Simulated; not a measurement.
# Re: single-point calculation

The run: single-point calculation of Re (2 atoms in the cell). Method and program: DFT PBEsol, scalar-relativistic, plane waves, PAW, no spin polarisation.

The structure derives from a Materials Project entry. Figures and captions count atoms from 1; the log counts them from 0 in places.

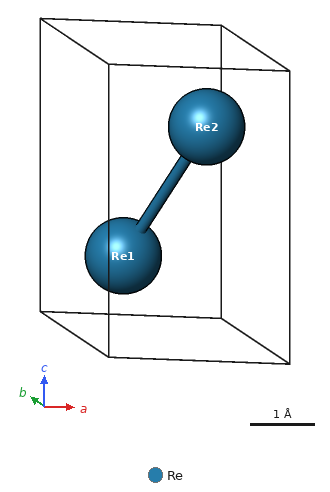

Fig. 1: The structure (ball-and-stick view of the cell of the calculation, seen slightly off an axis; atoms are numbered from 1 in the order of the input). Near neighbours in the crystal (not all of them lie inside the picture): Re has 12 Re at 2.89 to 2.92 Å.

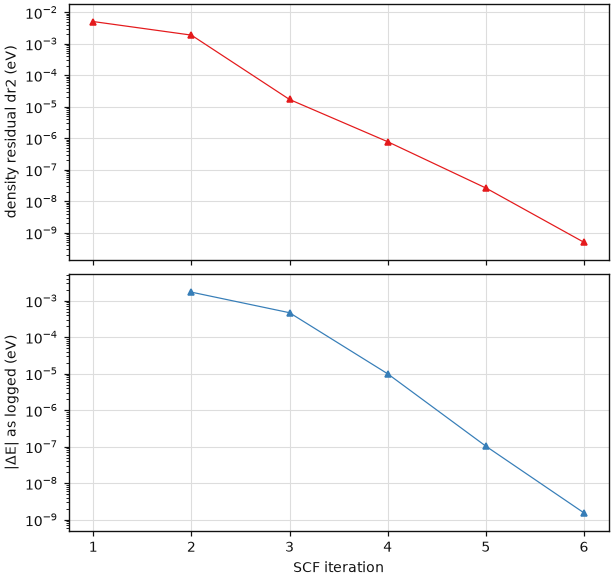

Fig. 2: Convergence of the self-consistent field: density residual dr2 and size of the energy change against the SCF iteration. The residual falls at every step.

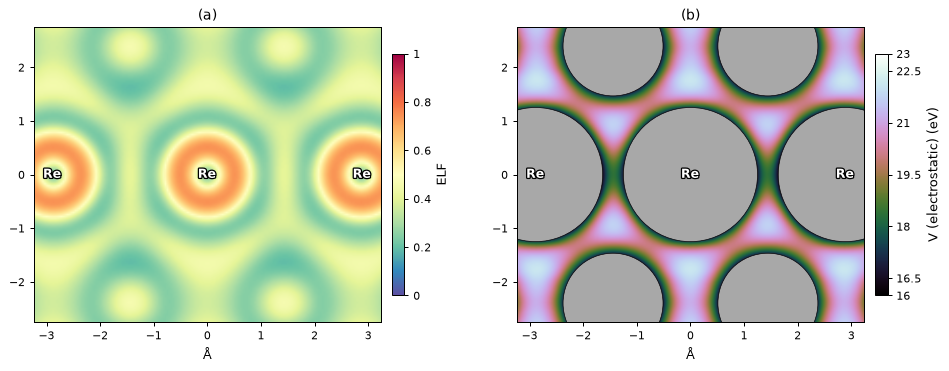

Fig. 3: (a) ELF; (b) electrostatic potential (local pseudopotential plus Hartree) felt by an electron on the (100) plane of the conventional cell. Grey discs, where drawn, cover atomic cores. The section cuts through Re sites. Re–Re (2.89 Å): the ELF is about 0.40 at the midpoint, which marks nearly free electrons, as in a simple metal. The strong features right at Re lie inside the PAW spheres (semicore, d or f shells) and say nothing about bonding. Outside the cores the potential energy rises away from the atoms and is highest about 1.8 Å from the nearest atoms; outside the discs it spans about 5 eV, and its zero is arbitrary. In a PAW calculation such maps are meaningful between the atoms, not at the nuclei.

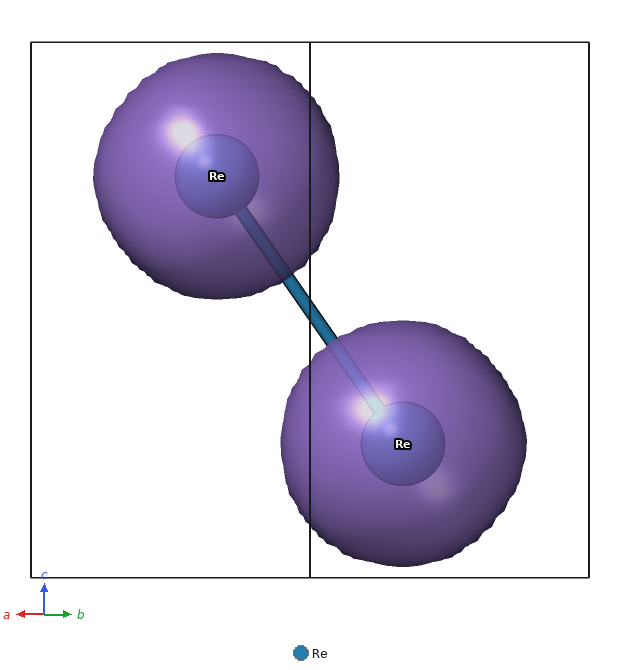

Fig. 4: Isosurface of the valence charge density (pseudo) at 0.5 e/Å³ (purple), seen along [110]. Sticks mark near contacts. The outline is the cell set on symmetry axes. At this value the density breaks into separate islands; it holds about 75 % of the electrons treated as valence (semicore included). It is pinched off along the Re–Re (2.89 Å) contacts. On the grid the lowest density along these lines, outside the cores, is 0.35 e/Å³ (Re–Re, 2.89 Å).

The input and output of the run follow.

**Input**
```yaml
crystal:
  lattice:
    - [2.8878, 0.0, 0.0]
    - [-1.4439, 2.500908161, 0.0]
    - [0.0, 0.0, 4.7988]
  atoms:
    - { symbol: Re, position: [0.3333333333, 0.6666666667, 0.25] }
    - { symbol: Re, position: [0.6666666667, 0.3333333333, 0.75] }
basis:
  ecutwfc: 420
kpoints:
  mp_grid: { grid: [18, 18, 10] }
hamiltonian:
  xc: pbesol
scf:
  occupations: { method: gaussian, width: 0.15 }
output:
  forces: true
  stress: true
  eigenvalues: true
  write_density: true
  write_potential: true
  elf: true
  volumetric_format: npy
```

Run as:
```bash
dft run input.yaml --threads 1 --pin off --max-ram 2048MiB --backend cpu --events-out ev --progress --plain --runs-dir out
```

**Output**
```
Engine: dft, aarch64-unknown-linux-gnu
Pseudopotentials: kind: paw
Pseudopotential: Re, paw, valence charge 15, recommended cutoff 420 eV (normal), Re.paw
Functional definition: PBEsol
  exchange = pbesol_x
  correlation = pbesol_c
Crystal: 2 atoms, lattice volume = 34.658 Å³
Basis set: ecut = 420 eV, 701 PW (Γ), exchange–correlation on 40×40×72 points (8 copies of the dense FFT grid, shifted against one another)
Bands: 19, of which v1, the nominal top of the filled ones, is band 15 counted from 1 (14 counted from 0)
Symmetry: 24 space group operations
Space group: P63/mmc (ITA 194), of the structure as read, at distance tolerance 3.3e-5 Å
k-points: 222 of 3240
Non-local potential: Re, projectors of the file, l = 0: 3, l = 1: 2, l = 2: 2, l = 3: 1
PAW form: soft (Blöchl's): semilocal exchange-correlation on the pseudo side does not see the compensation charge
PAW frozen core: Re, regenerated for the run's functional, and the local potential with it (the file was generated under x = pbe(κ = 0.804, μ = 0.2195149727645171), c = pbe(β = 0.06672455060314922))
PAW one-centre angular grid: Re, 590 points (default); XC on 64 Gauss nodes
Initial density: superposition of atomic densities (neutral atoms: chi_scale 0, normalization atom), corrected by the library's trained network
Initial wavefunctions: pseudopotential atomic-orbital guess
Functional: x = pbesol(κ = 0.804, μ = 0.12345679012345678), c = pbesol(β = 0.046)
SCF iter   1: F=—  HF=-21473.547296 eV  |F-HF|=—  |Δ(HF+E_count)|=         —  Δρ=6.59e-3  dr2=5.12e-3  ethr=1.77e-3  ⟨swp⟩=4.9  Hψ=17911  notcnv=0
preconditioner: auto → Kerker (q_TF=auto, 2.663 Å⁻¹)  [metal: Δε(μ)=0.020 eV  Ē_g=4.976 eV  σ=0.150 eV  W_gap=0.07  n_scr=10 (ndim 8)  ℏωp=23.6 eV  f_vac=0.000  D(μ)=1.94/eV (n_scr^D=22)]
SCF iter   2: F=—  HF=-21473.549030 eV  |F-HF|=—  |Δ(HF+E_count)|=   1.73e-3  Δρ=3.91e-3  dr2=1.90e-3  ethr=1.71e-5  ⟨swp⟩=1.6  Hψ=6728  notcnv=0
SCF iter   3: F=—  HF=-21473.549503 eV  |F-HF|=—  |Δ(HF+E_count)|=   4.72e-4  Δρ=3.06e-4  dr2=1.72e-5  ethr=6.35e-6  ⟨swp⟩=2.2  Hψ=5106  notcnv=0
SCF iter   4: F=—  HF=-21473.549492 eV  |F-HF|=—  |Δ(HF+E_count)|=   1.00e-5  Δρ=5.71e-5  dr2=7.84e-7  ethr=5.74e-8  ⟨swp⟩=2.2  Hψ=5666  notcnv=0
iter 5 did not close the SCF: its close was put off for the readings that it lacked (scf_convergence_deferred on its scf_iter line)
SCF iter   5: F=-21473.549492 eV  HF=-21473.549492 eV  |F-HF|=5.06e-9  |Δ(HF+E_count)|=   1.04e-7  Δρ=1.21e-5  dr2=2.66e-8  ethr=2.61e-9  ⟨swp⟩=2.3  Hψ=5585  notcnv=0
SCF iter   6: F=-21473.549492 eV  HF=-21473.549492 eV  |F-HF|=1.96e-10  |Δ(HF+E_count)|=   1.54e-9  Δρ=1.26e-6  dr2=5.02e-10  ethr=8.87e-11  ⟨swp⟩=4.9  Hψ=23548  notcnv=0
SCF 1 converged in 6 iterations: F = -21473.549492 eV  dr2 = 5.02e-10
  greatest PAW one-centre occupation: 0.999 electrons in one spin orbital (limit 2), on the Re atom at site 1 (counted from 0), in its partial waves of l = 0
SCF converged after 6 iterations
Free energy (F): -21473.549492 eV
Harris-Foulkes:  -21473.549492 eV  (|F-HF|=1.96e-10)
Internal energy: -21473.527649 eV  (E = F + TS)
E sigma→0 (E₀):  -21473.538571 eV
Entropy (-TS):   -0.021843 eV (-10.921 meV/atom)
Fermi energy:    19.602775 eV
--- Per-component energies (eV) ---
  E_band       = -269.447668
  E_kinetic    = 1064.470267
  E_local      = -1789.620507  (includes V_loc(G=0)·N_el)
  E_nonlocal   = 102.871901
  E_hartree    = 620.948242
  E_xc         = -795.732481
  E_vxc        = -599.420383  (∫ρ·V_xc dr)
  E_paw        = -17061.012227  (= ΣΔE_a)
  E_vpaw       = -289.645791  (= ΣTr[D̂ρ^β])
  E_aug_tail   = -0.000146  (compensation charges beyond the density's cutoff)
  E_ewald      = -3615.919222
  E_core_change = 0.466523  (= ΣΔE_core)
  E_smearing   = -0.021843  (= −TS)
  E_closure    = 0.000000  (closes the sum)
  Σ components = -21473.549492   (vs F -21473.549492, Δ=0.00e0)
--- Forces (eV/Å), atoms counted from 1 ---
  atom   1  Re     0.00000000     0.00000000     0.00000000
  atom   2  Re     0.00000000    -0.00000000    -0.00000000
  max |Σ_I F_I| component: 3.70e-17 eV/Å
--- Stress (GPa, compression-positive) ---
      -43.291426       0.000000       0.000000
        0.000000     -43.291426      -0.000000
        0.000000      -0.000000     -51.081253
  P = ⅓ Tr σ = -45.8880 GPa (-458.880 kbar)
--- Band table (eV; the first three rows and the last of 222) ---
  k-point 0: bands = ["-60.3292", "-60.2787", "-22.4739", "-21.8455", "-21.8455", "-21.8131", "-21.7576", "-21.7576", "10.7656", "13.9506", "18.0683", "18.4015", "18.4015", "18.9841", "18.9841", "19.6762", "19.9518", "19.9518", "22.2622"]
  k-point 1: bands = ["-60.3280", "-60.2799", "-22.4583", "-21.8434", "-21.8434", "-21.8299", "-21.7597", "-21.7597", "10.8612", "13.9331", "18.0194", "18.3666", "18.3666", "18.9356", "18.9356", "19.3914", "20.0643", "20.0643", "22.2579"]
  k-point 2: bands = ["-60.3244", "-60.2835", "-22.4131", "-21.8786", "-21.8371", "-21.8371", "-21.7660", "-21.7660", "11.1409", "13.8582", "17.8859", "18.2988", "18.2988", "18.7423", "18.8075", "18.8075", "20.3575", "20.3575", "22.2241"]
  k-point 221: bands = ["-60.2596", "-60.2596", "-22.3231", "-22.3231", "-22.1929", "-22.1929", "-21.9301", "-21.9301", "15.9115", "15.9115", "16.5882", "16.5882", "17.7284", "17.7284", "19.6142", "19.6142", "22.3060", "22.3060", "27.5607"]
```

**Summary**

```tsv
quantity	value
outcome	converged
space group (tolerance 0.01 Å)	P6₃/mmc (194)
electrons treated	30
free energy	−21473.5495 eV
Fermi energy	19.603 eV
gap on the k-point mesh	none (metallic)
pressure	−45.89 GPa
largest force (length of the vector)	under 0.001 eV/Å
hardware	1 thread of Arm Neoverse V1, 24 GiB of memory available, shared host
wall time	8.9 s
peak memory	0.38 GiB
```

**Notes**

Spin–orbit coupling is left out, which matters for Re. The cell is under a tension of 46 GPa at this level, so it is not at its volume of zero pressure.
